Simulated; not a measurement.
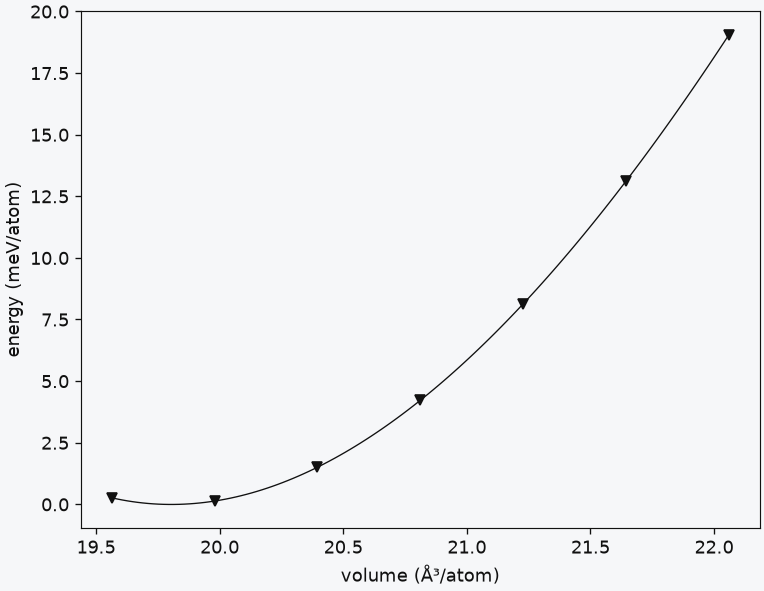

Plotted: energy against volume for LiBr, space group Fm-3m (No. 225).

The given structure:
```
CELL_PARAMETERS angstrom
0.00000 2.75065 2.75065
2.75065 0.00000 2.75065
2.75065 2.75065 0.00000
ATOMIC_POSITIONS crystal
Br 0.50000 0.50000 0.50000
Li 0.00000 0.00000 0.00000
```

Method: plane-wave DFT, no spin polarisation; energies at scaled volumes of the given cell, shape and fractions fixed, counted from the fit's minimum, third-order Birch-Murnaghan fit. Level: PBEsol.

```json
{"setting": "k mesh", "value": "8×8×8"}
{"setting": "occupations", "value": "Fermi–Dirac"}
{"setting": "smearing width", "value": "0.05 eV"}
{"setting": "potentials", "value": "built-in PAW"}
{"setting": "wave cutoff", "value": "420 eV"}
{"setting": "density cutoff", "value": "1680 eV"}
```

This calculation gives: equilibrium volume 19.80 Å³/atom and bulk modulus 28.9 GPa.

Now the level changes from PBEsol to r2SCAN. The second calculation uses wave cutoff 500.0 eV. How do these quantities change?

The equilibrium volume rises from 19.80 to 20.57 Å³/atom (+3.9 %) and the bulk modulus falls from 28.9 to 27.9 GPa (−3.5 %).

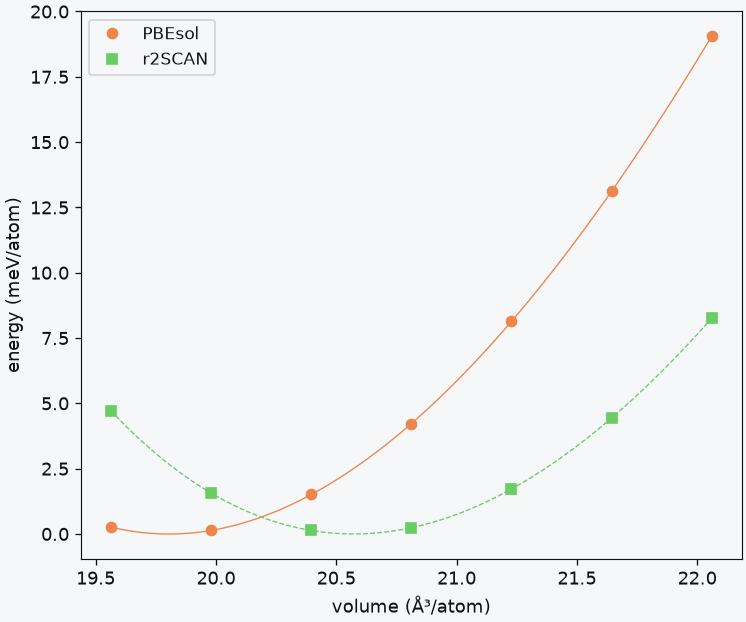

The two results together.

V0 and the bulk modulus come from third-order Birch–Murnaghan fits.

Wall time of the runs with 2 atoms in the input: PBEsol single point (7 runs), 0.48 to 0.5 s each; r2SCAN single point (7 runs), 1 to 1.7 s each; PBEsol equation of state, 3.4 s; r2SCAN equation of state, 8.4 s. They ran on 2 threads of Arm Neoverse V2. This isn't a like-for-like benchmark. The hosts were shared with other jobs. The program was a development build.
